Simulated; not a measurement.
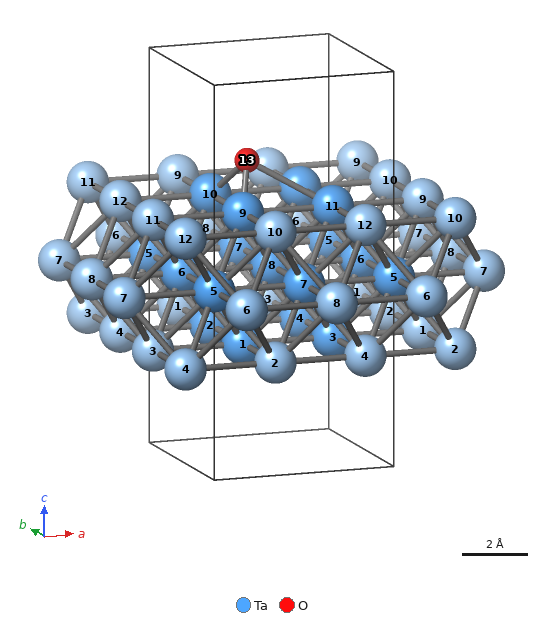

*The input geometry (ball-and-stick view of the cell of the calculation, with the vacuum cut short, seen slightly off an axis; neighbours outside the cell are drawn fainter; atoms are numbered from 1 in the order of the input). An atom can appear more than once, as a periodic image.*

Run report: Ta12O, single-point calculation (part 1 of 2)

- system: Ta12O (slab, 13 atoms in the cell)
- method: DFT, PBE, plane waves, PAW, PAW set soft_1, no spin polarisation

The structure derives from an entry of the Crystallography Open Database. Figures and captions count atoms from 1; the log counts them from 0 in places.

### Log
```
Engine: dft, aarch64-unknown-linux-gnu
Pseudopotentials: kind: paw
Pseudopotential: Ta, paw, valence charge 13, recommended cutoff 420 eV (normal), [file]
Pseudopotential: O, paw, valence charge 6, recommended cutoff 420 eV (normal), [file]
Functional definition: PBE
  parameter kappa = 0.804
  parameter beta = 0.06672455060314922
  exchange = pbe_x(kappa = kappa, mu = beta*pi^2/3)
  correlation = pbe_c(beta = beta)
Crystal: 13 atoms, lattice volume = 701.803 Å³
Basis set: ecut = 420 eV, 13665 PW (Γ), exchange–correlation on 80×80×270 points (8 copies of the dense FFT grid, shifted against one another)
Bands: 98, of which v1, the nominal top of the filled ones, is band 81 counted from 1 (80 counted from 0)
Symmetry: 1 space group operations
Space group: P1 (ITA 1), of the structure as read, at distance tolerance 8.9e-5 Å
k-points: 13 of 25 (time reversal used)
Non-local potential: Ta, projectors of the file, l = 0: 3, l = 1: 2, l = 2: 2, l = 3: 1
Non-local potential: O, projectors of the file, l = 0: 2, l = 1: 2, l = 2: 1
PAW form: soft (Blöchl's): semilocal exchange-correlation on the pseudo side does not see the compensation charge
PAW one-centre angular grid: Ta, 590 points (default); XC on 64 Gauss nodes
PAW one-centre angular grid: O, 110 points (default); XC on 64 Gauss nodes
Initial density: superposition of atomic densities (neutral atoms: chi_scale 0, normalization atom)
Initial wavefunctions: pseudopotential atomic-orbital guess
Functional: x = pbe(κ = 0.804, μ = 0.2195149727645171), c = pbe(β = 0.06672455060314922)
SCF iter   1: F=—  HF=-119764.259325 eV  |F-HF|=—  |Δ(HF+E_count)|=         —  Δρ=5.01e-2  dr2=9.39e1  ethr=3.10e-3  p=-0.000 e·Å  D=-1.08e-7 V/Å  ΔV_dip=0.00 eV  dr2_dipole=1.82e0  V_vac-E_F(+/−)=6.56/6.56 eV  ⟨swp⟩=9.2  Hψ=5959  notcnv=0
efield: sawtooth ramp at fractional position 0.8261 (placed from the atoms, in the widest stretch of the axis that holds none; the zero of the levels goes with the place), width 0.0400; the density the first Hamiltonian is built on has a dipole p = -0.000 e·Å; the dipole correction subtracts the counter field D = -1.08e-7 V/Å, which shifts the + side's vacuum level by +0.00 eV against the − side's; the planar-averaged density in the ramp window peaks in size at 3.5e-6 e/Å³
preconditioner: resta → none: no Penn estimate of ε∞ (the spectrum reads as a metal's), so the residual is mixed unfiltered; type scf.mixing.eps_inf to filter at a value of your own  [metal: Δε(μ)=0.014 eV  Ē_g=4.120 eV  σ=0.100 eV  W_gap=0.08  ℏωp=11.2 eV]
SCF iter   2: F=—  HF=-119987.249101 eV  |F-HF|=—  |Δ(HF+E_count)|=    2.23e2  Δρ=1.70e-1  dr2=5.80e3  ethr=3.10e-3  p=-1.879 e·Å  D=-4.84e-1 V/Å  ΔV_dip=9.53 eV  dr2_dipole=3.18e3  V_vac-E_F(+/−)=4.42/-5.11 eV  ⟨swp⟩=23.7  Hψ=19558  notcnv=1  defer=66  κ⁻¹=1.0e0(r=1)
SCF iter   3: F=—  HF=-119980.926316 eV  |F-HF|=—  |Δ(HF+E_count)|=    6.32e0  Δρ=1.81e-1  dr2=6.27e3  ethr=3.10e-3  p=3.156 e·Å  D=8.14e-1 V/Å  ΔV_dip=-16.01 eV  dr2_dipole=3.86e3  V_vac-E_F(+/−)=-3.50/12.48 eV  ⟨swp⟩=26.0  Hψ=17999  notcnv=0  defer=98  κ⁻¹=5.2e-2(r=2)
SCF iter   4: F=—  HF=-119762.365164 eV  |F-HF|=—  |Δ(HF+E_count)|=    2.19e2  Δρ=6.35e-2  dr2=6.27e1  ethr=3.10e-3  p=0.268 e·Å  D=6.90e-2 V/Å  ΔV_dip=-1.36 eV  dr2_dipole=6.43e-1  V_vac-E_F(+/−)=10.79/12.14 eV  ⟨swp⟩=22.8  Hψ=13783  notcnv=0  defer=116  κ⁻¹=9.7e-4(r=3)
SCF iter   5: F=—  HF=-119755.450466 eV  |F-HF|=—  |Δ(HF+E_count)|=    6.91e0  Δρ=1.96e-2  dr2=9.67e0  ethr=3.10e-3  p=0.271 e·Å  D=6.98e-2 V/Å  ΔV_dip=-1.37 eV  dr2_dipole=5.53e-2  V_vac-E_F(+/−)=8.47/9.83 eV  ⟨swp⟩=14.5  Hψ=5283  notcnv=0  defer=94  κ⁻¹=1.3e-4(r=4)
SCF iter   6: F=—  HF=-119754.894520 eV  |F-HF|=—  |Δ(HF+E_count)|=   5.56e-1  Δρ=1.68e-2  dr2=1.16e1  ethr=3.10e-3  p=0.155 e·Å  D=3.99e-2 V/Å  ΔV_dip=-0.79 eV  dr2_dipole=1.32e0  V_vac-E_F(+/−)=8.01/8.79 eV  ⟨swp⟩=9.2  Hψ=3092  notcnv=0  defer=80  κ⁻¹=4.3e-5(r=5)
SCF iter   7: F=—  HF=-119754.412252 eV  |F-HF|=—  |Δ(HF+E_count)|=   4.82e-1  Δρ=1.43e-2  dr2=7.03e0  ethr=3.10e-3  p=0.178 e·Å  D=4.60e-2 V/Å  ΔV_dip=-0.90 eV  dr2_dipole=1.87e-1  V_vac-E_F(+/−)=7.34/8.24 eV  ⟨swp⟩=7.1  Hψ=2797  notcnv=0  defer=73  κ⁻¹=2.9e-5(r=6)
SCF iter   8: F=—  HF=-119754.108599 eV  |F-HF|=—  |Δ(HF+E_count)|=   3.04e-1  Δρ=8.65e-3  dr2=2.58e0  ethr=3.10e-3  p=0.224 e·Å  D=5.78e-2 V/Å  ΔV_dip=-1.14 eV  dr2_dipole=1.69e-2  V_vac-E_F(+/−)=7.02/8.15 eV  ⟨swp⟩=4.9  Hψ=1981  notcnv=0  defer=69  κ⁻¹=9.5e-6(r=7)
SCF iter   9: F=—  HF=-119753.947318 eV  |F-HF|=—  |Δ(HF+E_count)|=   1.61e-1  Δρ=6.47e-3  dr2=1.43e0  ethr=1.59e-3  p=0.186 e·Å  D=4.79e-2 V/Å  ΔV_dip=-0.94 eV  dr2_dipole=1.07e-1  V_vac-E_F(+/−)=6.75/7.69 eV  ⟨swp⟩=5.0  Hψ=2034  notcnv=0  defer=67  κ⁻¹=2.2e-6(r=8)
SCF iter  10: F=—  HF=-119753.748344 eV  |F-HF|=—  |Δ(HF+E_count)|=   1.99e-1  Δρ=4.24e-3  dr2=8.82e-1  ethr=8.86e-4  p=0.110 e·Å  D=2.84e-2 V/Å  ΔV_dip=-0.56 eV  dr2_dipole=1.89e-1  V_vac-E_F(+/−)=6.14/6.70 eV  ⟨swp⟩=3.8  Hψ=1875  notcnv=0  defer=66  κ⁻¹=2.0e-6(r=8)
SCF iter  11: F=—  HF=-119753.666527 eV  |F-HF|=—  |Δ(HF+E_count)|=   8.18e-2  Δρ=2.56e-3  dr2=3.67e-1  ethr=5.44e-4  p=0.105 e·Å  D=2.71e-2 V/Å  ΔV_dip=-0.53 eV  dr2_dipole=1.05e-1  V_vac-E_F(+/−)=5.74/6.26 eV  ⟨swp⟩=1.8  Hψ=1317  notcnv=0  defer=64  κ⁻¹=1.8e-6(r=8)
SCF iter  12: F=—  HF=-119753.632610 eV  |F-HF|=—  |Δ(HF+E_count)|=   3.39e-2  Δρ=2.66e-3  dr2=6.65e-1  ethr=2.27e-4  p=0.043 e·Å  D=1.11e-2 V/Å  ΔV_dip=-0.22 eV  dr2_dipole=1.73e-1  V_vac-E_F(+/−)=4.44/4.65 eV  ⟨swp⟩=5.1  Hψ=2104  notcnv=0  defer=67  κ⁻¹=1.9e-4(r=8)
SCF iter  13: F=—  HF=-119753.610545 eV  |F-HF|=—  |Δ(HF+E_count)|=   2.21e-2  Δρ=1.25e-3  dr2=6.88e-2  ethr=2.27e-4  p=-0.027 e·Å  D=-7.06e-3 V/Å  ΔV_dip=0.14 eV  dr2_dipole=1.08e-2  V_vac-E_F(+/−)=4.84/4.70 eV  ⟨swp⟩=2.3  Hψ=1608  notcnv=0  defer=64  κ⁻¹=8.7e-4(r=8)
SCF iter  14: F=—  HF=-119753.608875 eV  |F-HF|=—  |Δ(HF+E_count)|=   1.67e-3  Δρ=9.60e-4  dr2=4.09e-2  ethr=4.24e-5  p=-0.022 e·Å  D=-5.65e-3 V/Å  ΔV_dip=0.11 eV  dr2_dipole=9.44e-3  V_vac-E_F(+/−)=4.82/4.71 eV  ⟨swp⟩=2.9  Hψ=1784  notcnv=0  defer=64  κ⁻¹=1.2e-3(r=8)
SCF iter  15: F=—  HF=-119753.607285 eV  |F-HF|=—  |Δ(HF+E_count)|=   1.59e-3  Δρ=3.76e-4  dr2=3.29e-3  ethr=2.53e-5  p=-0.038 e·Å  D=-9.71e-3 V/Å  ΔV_dip=0.19 eV  dr2_dipole=2.11e-5  V_vac-E_F(+/−)=4.82/4.63 eV  ⟨swp⟩=2.0  Hψ=1477  notcnv=0  defer=64  κ⁻¹=2.9e-4(r=8)
SCF iter  16: F=—  HF=-119753.607802 eV  |F-HF|=—  |Δ(HF+E_count)|=   5.17e-4  Δρ=4.17e-4  dr2=6.20e-3  ethr=2.03e-6  p=-0.051 e·Å  D=-1.32e-2 V/Å  ΔV_dip=0.26 eV  dr2_dipole=3.93e-4  V_vac-E_F(+/−)=4.84/4.58 eV  ⟨swp⟩=3.0  Hψ=1854  notcnv=0  defer=64  κ⁻¹=4.9e-4(r=8)
SCF iter  17: F=—  HF=-119753.607941 eV  |F-HF|=—  |Δ(HF+E_count)|=   1.39e-4  Δρ=4.52e-4  dr2=8.31e-3  ethr=2.03e-6  p=-0.053 e·Å  D=-1.36e-2 V/Å  ΔV_dip=0.27 eV  dr2_dipole=1.72e-4  V_vac-E_F(+/−)=4.83/4.56 eV  ⟨swp⟩=3.0  Hψ=1669  notcnv=0  defer=64  κ⁻¹=7.6e-4(r=8)
SCF iter  18: F=—  HF=-119753.607482 eV  |F-HF|=—  |Δ(HF+E_count)|=   4.60e-4  Δρ=1.91e-4  dr2=1.44e-3  ethr=2.03e-6  p=-0.054 e·Å  D=-1.38e-2 V/Å  ΔV_dip=0.27 eV  dr2_dipole=9.86e-5  V_vac-E_F(+/−)=4.83/4.55 eV  ⟨swp⟩=2.6  Hψ=1609  notcnv=0  defer=64  κ⁻¹=1.3e-4(r=8)
SCF iter  19: F=—  HF=-119753.607537 eV  |F-HF|=—  |Δ(HF+E_count)|=   5.56e-5  Δρ=2.10e-4  dr2=1.53e-3  ethr=8.87e-7  p=-0.055 e·Å  D=-1.41e-2 V/Å  ΔV_dip=0.28 eV  dr2_dipole=1.70e-10  V_vac-E_F(+/−)=4.82/4.55 eV  ⟨swp⟩=3.0  Hψ=1705  notcnv=0  defer=64  κ⁻¹=6.5e-5(r=8)
SCF iter  20: F=—  HF=-119753.607474 eV  |F-HF|=—  |Δ(HF+E_count)|=   6.28e-5  Δρ=1.09e-4  dr2=4.57e-4  ethr=8.87e-7  p=-0.055 e·Å  D=-1.42e-2 V/Å  ΔV_dip=0.28 eV  dr2_dipole=7.51e-6  V_vac-E_F(+/−)=4.83/4.55 eV  ⟨swp⟩=2.0  Hψ=1611  notcnv=0  defer=64  κ⁻¹=2.1e-4(r=8)
SCF iter  21: F=—  HF=-119753.607472 eV  |F-HF|=—  |Δ(HF+E_count)|=   2.23e-6  Δρ=4.67e-5  dr2=9.00e-5  ethr=2.82e-7  p=-0.056 e·Å  D=-1.45e-2 V/Å  ΔV_dip=0.29 eV  dr2_dipole=9.37e-6  V_vac-E_F(+/−)=4.83/4.54 eV  ⟨swp⟩=2.3  Hψ=1599  notcnv=0  defer=64  κ⁻¹=4.3e-4(r=8)
SCF iter  22: F=—  HF=-119753.607232 eV  |F-HF|=—  |Δ(HF+E_count)|=   2.40e-4  Δρ=3.17e-5  dr2=4.67e-5  ethr=5.56e-8  p=-0.056 e·Å  D=-1.46e-2 V/Å  ΔV_dip=0.29 eV  dr2_dipole=7.69e-6  V_vac-E_F(+/−)=4.83/4.55 eV  ⟨swp⟩=2.6  Hψ=1715  notcnv=0  defer=64  κ⁻¹=8.0e-4(r=8)
SCF iter  23: F=—  HF=-119753.607231 eV  |F-HF|=—  |Δ(HF+E_count)|=   6.47e-7  Δρ=3.21e-5  dr2=7.92e-5  ethr=2.89e-8  p=-0.056 e·Å  D=-1.46e-2 V/Å  ΔV_dip=0.29 eV  dr2_dipole=2.75e-5  V_vac-E_F(+/−)=4.83/4.55 eV  ⟨swp⟩=2.3  Hψ=1628  notcnv=0  defer=64  κ⁻¹=3.6e-4(r=8)
SCF iter  24: F=—  HF=-119753.607231 eV  |F-HF|=—  |Δ(HF+E_count)|=   1.21e-8  Δρ=2.14e-5  dr2=2.20e-5  ethr=2.89e-8  p=-0.057 e·Å  D=-1.46e-2 V/Å  ΔV_dip=0.29 eV  dr2_dipole=4.34e-6  V_vac-E_F(+/−)=4.83/4.55 eV  ⟨swp⟩=2.0  Hψ=1548  notcnv=0  defer=64  κ⁻¹=2.1e-4(r=8)
SCF iter  25: F=—  HF=-119753.607231 eV  |F-HF|=—  |Δ(HF+E_count)|=   4.02e-7  Δρ=1.39e-5  dr2=8.25e-6  ethr=1.36e-8  p=-0.056 e·Å  D=-1.46e-2 V/Å  ΔV_dip=0.29 eV  dr2_dipole=1.52e-6  V_vac-E_F(+/−)=4.83/4.55 eV  ⟨swp⟩=2.2  Hψ=1506  notcnv=0  defer=64  κ⁻¹=1.5e-4(r=8)
SCF iter  26: F=—  HF=-119753.607230 eV  |F-HF|=—  |Δ(HF+E_count)|=   1.91e-7  Δρ=1.03e-5  dr2=3.57e-6  ethr=5.09e-9  p=-0.056 e·Å  D=-1.45e-2 V/Å  ΔV_dip=0.29 eV  dr2_dipole=3.34e-7  V_vac-E_F(+/−)=4.83/4.55 eV  ⟨swp⟩=2.8  Hψ=1689  notcnv=0  defer=64  κ⁻¹=1.0e-4(r=8)
SCF iter  27: F=—  HF=-119753.607231 eV  |F-HF|=—  |Δ(HF+E_count)|=   2.46e-7  Δρ=1.17e-5  dr2=4.86e-6  ethr=2.20e-9  p=-0.056 e·Å  D=-1.46e-2 V/Å  ΔV_dip=0.29 eV  dr2_dipole=1.76e-8  V_vac-E_F(+/−)=4.83/4.55 eV  ⟨swp⟩=3.1  Hψ=1807  notcnv=0  defer=64  κ⁻¹=1.8e-4(r=8)
SCF iter  28: F=—  HF=-119753.607231 eV  |F-HF|=—  |Δ(HF+E_count)|=   3.14e-8  Δρ=1.11e-5  dr2=4.65e-6  ethr=2.20e-9  p=-0.056 e·Å  D=-1.46e-2 V/Å  ΔV_dip=0.29 eV  dr2_dipole=1.41e-10  V_vac-E_F(+/−)=4.83/4.55 eV  ⟨swp⟩=2.4  Hψ=1638  notcnv=0  defer=64  κ⁻¹=5.4e-4(r=8)
SCF iter  29: F=—  HF=-119753.607231 eV  |F-HF|=—  |Δ(HF+E_count)|=   1.73e-7  Δρ=5.76e-6  dr2=1.12e-6  ethr=2.20e-9  p=-0.056 e·Å  D=-1.46e-2 V/Å  ΔV_dip=0.29 eV  dr2_dipole=3.65e-8  V_vac-E_F(+/−)=4.83/4.55 eV  ⟨swp⟩=2.1  Hψ=1522  notcnv=0  defer=64  κ⁻¹=6.9e-4(r=8)
SCF iter  30: F=—  HF=-119753.607231 eV  |F-HF|=—  |Δ(HF+E_count)|=   1.10e-8  Δρ=4.89e-6  dr2=1.07e-6  ethr=6.92e-10  p=-0.056 e·Å  D=-1.46e-2 V/Å  ΔV_dip=0.29 eV  dr2_dipole=3.10e-8  V_vac-E_F(+/−)=4.83/4.55 eV  ⟨swp⟩=2.8  Hψ=1749  notcnv=0  defer=64  κ⁻¹=4.2e-4(r=8)
SCF iter  31: F=—  HF=-119753.607230 eV  |F-HF|=—  |Δ(HF+E_count)|=   4.39e-8  Δρ=3.30e-6  dr2=3.85e-7  ethr=6.63e-10  p=-0.056 e·Å  D=-1.46e-2 V/Å  ΔV_dip=0.29 eV  dr2_dipole=9.41e-9  V_vac-E_F(+/−)=4.83/4.55 eV  ⟨swp⟩=2.2  Hψ=1560  notcnv=0  defer=64  κ⁻¹=6.0e-4(r=8)
SCF iter  32: F=—  HF=-119753.607230 eV  |F-HF|=—  |Δ(HF+E_count)|=   3.43e-9  Δρ=2.23e-6  dr2=1.48e-7  ethr=2.38e-10  p=-0.056 e·Å  D=-1.45e-2 V/Å  ΔV_dip=0.29 eV  dr2_dipole=2.43e-10  V_vac-E_F(+/−)=4.83/4.55 eV  ⟨swp⟩=2.8  Hψ=1708  notcnv=0  defer=64  κ⁻¹=6.1e-4(r=8)
SCF iter  33: F=—  HF=-119753.607230 eV  |F-HF|=—  |Δ(HF+E_count)|=   2.66e-9  Δρ=1.79e-6  dr2=3.23e-7  ethr=6.17e-11  p=-0.056 e·Å  D=-1.45e-2 V/Å  ΔV_dip=0.29 eV  dr2_dipole=1.24e-7  V_vac-E_F(+/−)=4.83/4.55 eV  ⟨swp⟩=28.2  Hψ=9071  notcnv=0  κ⁻¹=1.0e-3(r=8)
SCF iter  34: F=-119753.607230 eV  HF=-119753.607230 eV  |F-HF|=3.22e-8  |Δ(HF+E_count)|=   4.70e-9  Δρ=1.16e-6  dr2=3.96e-8  ethr=6.17e-11  p=-0.056 e·Å  D=-1.45e-2 V/Å  ΔV_dip=0.29 eV  dr2_dipole=1.01e-9  V_vac-E_F(+/−)=4.83/4.55 eV  ⟨swp⟩=3.0  Hψ=4039  notcnv=0
SCF 1 converged in 34 iterations: F = -119753.607230 eV  dr2 = 3.96e-8
  greatest PAW one-centre occupation: 0.999 electrons in one spin orbital (limit 2), on the Ta atom at site 4 (counted from 0), in its partial waves of l = 0
```

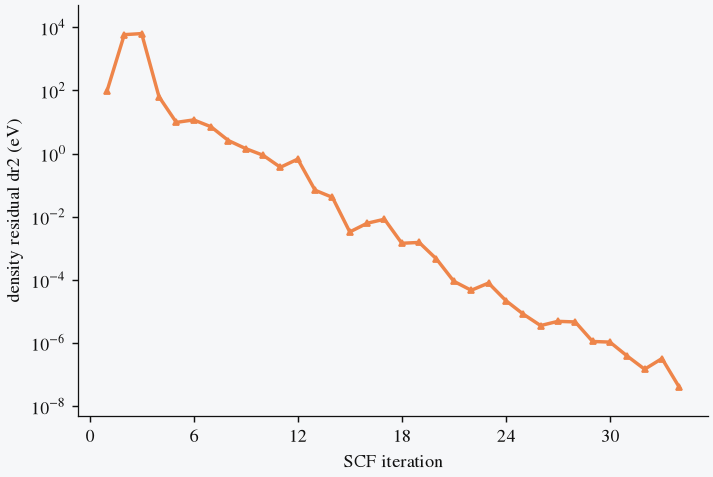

*Convergence of the self-consistent field: density residual dr2 against the SCF iteration.*

The residual falls unevenly and jumps up by a factor of two or more 2 times on the way down.

A run of the calculation behind this (13 atoms in its input) took 13 s on 4 threads of Intel Xeon 6975P-C (Granite Rapids), with a peak memory of 2.7 GiB. Command: `dft run input.yaml --threads 4 --pin off --max-ram 12288MiB --backend cpu --events-out ev --progress --plain --runs-dir out`. The host was shared, so the time is rough. The program was a development build.
